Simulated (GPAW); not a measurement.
## Electronic structure of MgF2 in real space

Input file:

```
from ase.dft.bandgap import bandgap
from ase.io import read, write
from ase.units import Bohr, GPa
from gpaw import GPAW, PW
from gpaw.elf import elf_from_dft_calculation

atoms = read('POSCAR')

calc = GPAW(mode=PW(800),
            xc='PBE',
            kpts={'size': (6, 6, 9), 'gamma': True},
            occupations={'name': 'fermi-dirac', 'width': 0.05},
            nbands=40,
            convergence={'density': 1e-05, 'energy': 1e-05},
            maxiter=150,
            txt='gpaw.txt')
atoms.calc = calc
energy = atoms.get_potential_energy()
forces = atoms.get_forces()
stress = atoms.get_stress()
calc.write('gs.gpw')
write('result.traj', atoms)
print(f'Energy: {energy:.6f} eV')
print('Forces (eV/A):')
print(forces.round(4))
print('Stress (GPa):', (stress / GPa).round(3))
print('Fermi level:', round(calc.get_fermi_level(), 4), 'eV')
print(f'Gap: {bandgap(calc)[0]:.4f} eV, direct: {bandgap(calc, direct=True)[0]:.4f} eV')

# fields on the real-space grid
write('density.cube', atoms, data=calc.get_pseudo_density() * Bohr**3)
write('potential.cube', atoms, data=calc.get_electrostatic_potential())
write('elf.cube', atoms, data=elf_from_dft_calculation(calc).data)
```

Command:

```sh
OMP_NUM_THREADS=1 python run.py
```

Below, planes, directions and counts refer to the conventional cell (a = 4.62 Å, b = 4.62 Å, c = 3.05 Å, α = 90.00°, β = 90.00°, γ = 90.00°).

Space group P4₂/mnm; computed pressure about 3 GPa in this cell.

Level of theory: GPAW Kohn-Sham DFT of a periodic cell, PBE, GPAW PAW data sets (gpaw-data 1.2.1) in GPAW 26.7.0.

Core electrons are frozen (PAW), and the valence fields are smoothed inside the atomic spheres.

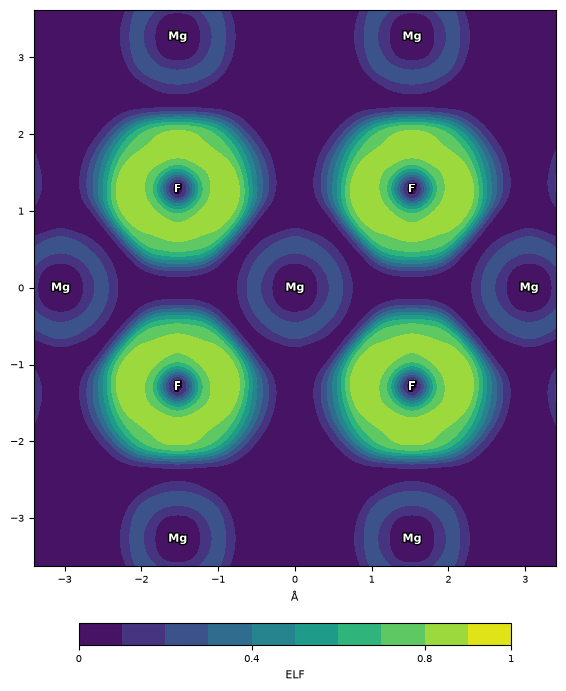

Figure 1. ELF on the (11̄0) plane of the conventional cell.

Q: What does the map show?

A:
- The section cuts through Mg and F sites.
- Mg–F (2.00 Å): the ELF peaks at about 0.85 in the valence shell of F, 0.5 Å from its nucleus, and is about 0.25 at the midpoint; a largely ionic contact.

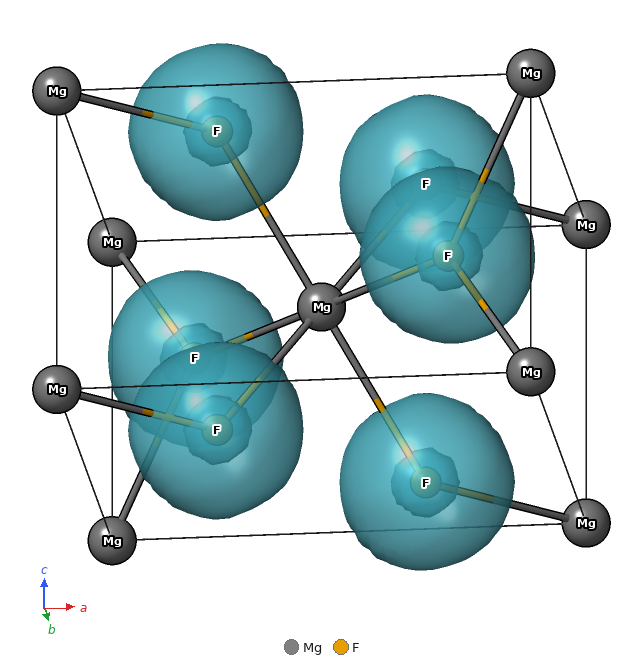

Figure 2. Isosurface of the electron localisation function at 0.7 (cyan), seen at an oblique angle. Only the valence region is drawn (cores and ρ < 0.01 e/Å³ removed). Sticks mark near contacts.

Q: Describe the localisation domains.

A: The surface consists of four regions wrapped around F (the valence shell of each), counted in one cell of 6 atoms. Any copies at cell faces, edges or corners count once. Along the contacts the grid gives the following. Mg–F (1.98 Å): the ELF peaks at about 0.85 in the valence shell of F, 0.6 Å from its nucleus, and is about 0.25 at the midpoint; a closed-shell, largely ionic contact.

Q: Metal or insulator at this level of theory?

A: It is gapped, with a Kohn–Sham gap of 7.1 eV on the k-point mesh, an upper bound to the gap of this method.

Timing: the GPAW run behind this (6 atoms in its input) needed 2.2 min of wall time on one thread of Arm Neoverse V1. The host was shared with other jobs.
